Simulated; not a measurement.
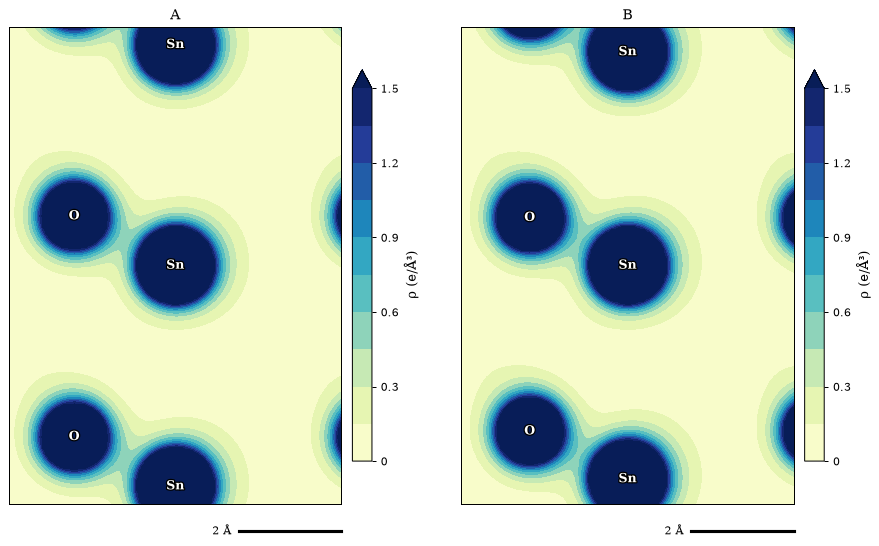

SnO. The valence electron density of two cells that differ in size, on the (100) plane of each (indices in the axes of the calculation cell), at one length scale and on one colour scale: A has 21.3 Å³ an atom and B 19.3.

Level of theory: Kohn-Sham DFT of a periodic cell, r2SCAN, built-in PAW.

In a PAW calculation such maps are meaningful between the atoms, not at the nuclei.

> What changes from the larger cell to the smaller?

From the larger cell to the smaller, the shortest Sn–O contact goes from 2.19 to 2.12 Å, and the density at its midpoint from 0.5 to 0.57 e/Å³; the pressure goes from −7 to 0.2 GPa; the Kohn–Sham gap goes from 1.9 eV to 1.7 eV.

Two timed runs behind this (r2SCAN single point; inputs of 4 atoms) needed 15 s of wall time each, on 2 threads of Arm Neoverse V2. The hosts were shared, and the program was a development build.
